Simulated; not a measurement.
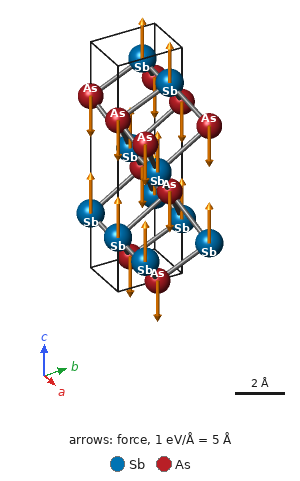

Starting geometry of crystalline SbAs (set up in R3m) with the computed forces as orange arrows. A ball-and-stick model of the conventional cell (3 times the calculation's cell), repeated 2 × 1 × 1 with one cell outlined, seen slightly off an axis. Lengths and directions refer to the drawn axes.

Case: relaxed at 25 GPa.

Computed with an electronic-structure code, DFT PBE, scalar-relativistic, plane waves, PAW. (plane-wave cutoff 420 eV; k-point mesh 15 × 15 × 15; occupations gaussian; smearing width 0.1 eV; target pressure 25 GPa; no spin polarisation; cell and atoms relaxed; force threshold 0.008 eV/Å; at most 50 steps)

Q: Is this structure relaxed? If not, where do the atoms go?

A: It isn't relaxed: the largest force vector, on Sb atoms, is 0.35 eV/Å. The atoms end up moving mostly along the starting forces (cosine between the two patterns 1.00). After 4 accepted moves (6 points after the start) the energy has risen by 70.4 meV per atom. With the target pressure of 25 GPa, the enthalpy E + pV changes by −17.9 meV per atom. Largest force component: 0.35 eV/Å at the start, 0.002 eV/Å at the end. Pressure: 22.70 GPa at the start and 25.02 GPa at the end. The line search rejected the trial step at point 1 of the run, counted from 0. The SCF was repeated once at an unchanged geometry on a basis and grid sized afresh for the cell, which shifted the energy by 0.2 meV per atom at most. The largest moves relative to the cell, 0.091 Å, are those of Sb and As atoms. Largest moves by element: Sb 0.091 Å, As 0.091 Å. The volume changes by −2.8 %, with a = b 3.841 → 3.816 Å (−0.7 %), c 9.614 → 9.474 Å (−1.4 %). Among the contacts that change: As–Sb 2.847 → 2.710 Å, As–Sb 2.633 → 2.711 Å. Bond angles that change, for instance: Sb–As–Sb 173.8° → 180.0°, As–Sb–As 173.8° → 180.0°, Sb–As–Sb 84.8° → 89.5°. The space group (tolerance 0.01 Å) goes from R3m (No. 160) to R-3m (No. 166).

The run behind this (2 atoms in its input) took 67 s (wall time) on one thread (processor not recorded). The command was `dft run input.yaml --threads 1 --pin off --max-ram 1331MiB --backend cpu --events-out ev --progress --plain --runs-dir out`. The program was a development build.
